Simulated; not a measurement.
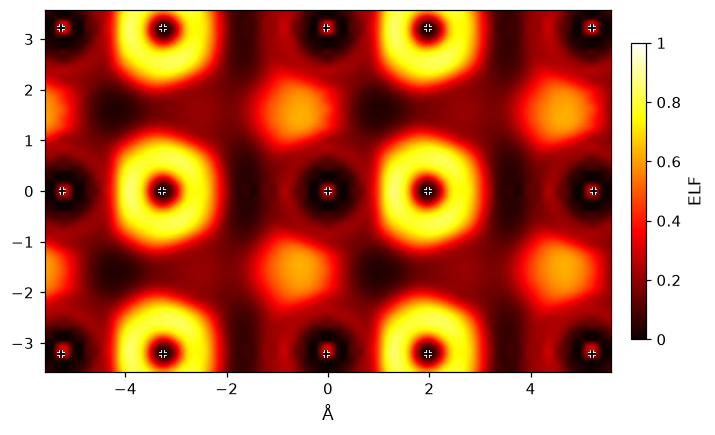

The ELF on a plane through atoms (crosses mark nuclei in the plane).

The calculation used DFT PBE, scalar-relativistic, plane waves, PAW.

Candidates:
A. Ga₈N₇ (cell with a defect), a = 5.24 Å, b = 6.44 Å, c = 6.44 Å, α = 120.00°, β = 90.00°, γ = 90.00°. The program warned that a starting moment wasn't kept; spin-polarised, but the moments vanished.
B. TiC, a = 7.50 Å, b = 7.50 Å, c = 7.50 Å, α = 109.47°, β = 109.47°, γ = 109.47°. Space group Fm-3m; a cell that goes back to a database of computed crystals (as listed there, or changed since), not necessarily the ambient phase; computed without spin polarisation.
C. Ti₁₅GeC₁₆ (cell with a defect), a = 7.50 Å, b = 7.50 Å, c = 7.50 Å, α = 109.47°, β = 109.47°, γ = 109.47°. Computed without spin polarisation.

Q: Which candidate gave the map?

A: Candidate A: Ga₈N₇ on the (010) plane of the calculation cell, which holds Ga and N. Ga–N (1.97 Å): the ELF peaks at about 0.85 in the valence shell of N, 0.7 Å from its nucleus, and is about 0.45 at the midpoint. Ga–N (2.01 Å): the ELF peaks at about 0.85 in the valence shell of N, 0.7 Å from its nucleus, and is about 0.45 at the midpoint.

Wall-clock times: PBE single point (32 atoms), 3.8 s; PBE relaxation (2 runs, 15 to 32 atoms), 7.7 to 16 s each. They ran on 4 threads of Intel Xeon 6975P-C (Granite Rapids). This isn't a like-for-like benchmark. The hosts were shared, so the times are rough. The program was a development build.
